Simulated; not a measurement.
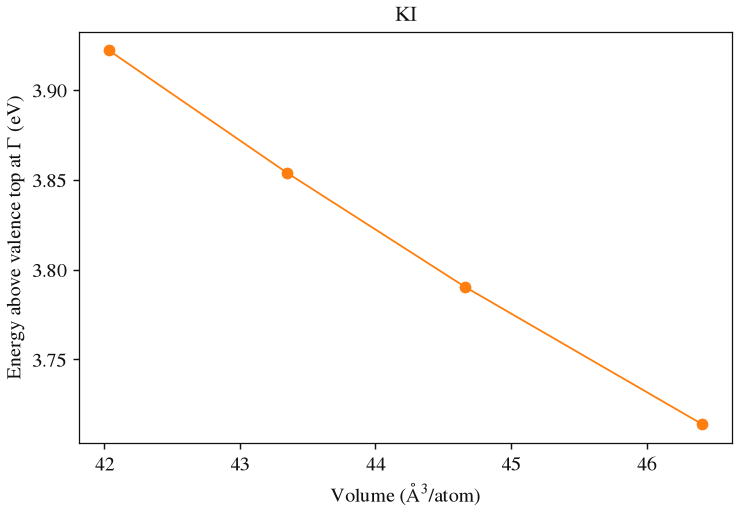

Lowest conduction level at Γ, counted from the valence-band top at Γ.

System: rocksalt KI, space group Fm-3m (No. 225), 2 atoms in the primitive cell. The cell is scaled uniformly. PBEsol, all-electron LAPW, no spin polarisation, no spin-orbit coupling, 8×8×8 k mesh, Fermi-Dirac smearing of 0.01 eV.

> How does this level move from 42.03 Å³/atom to 46.41 Å³/atom?

Γ falls by 0.21 eV.

> What is the deformation potential dE/d ln V?

A straight line against ln V has a slope of −2.1 eV at Γ.

The values:
```csv
volume,Γ (eV),pressure (GPa)
42.03 Å³/atom,3.92,0.3
43.35 Å³/atom,3.85,−0.1
44.66 Å³/atom,3.79,−0.4
46.41 Å³/atom,3.71,−0.8
```

Spin-orbit coupling is left out, which matters for I. LDA, GGA and most meta-GGA functionals understate gaps.

Time and hardware: 4 timed runs behind this (inputs of 2 atoms) needed 5.2 to 6.9 s of wall time each, on one thread of Intel Xeon Platinum 8375C (Ice Lake). The hosts were shared, so the times are rough. The program was a development build.
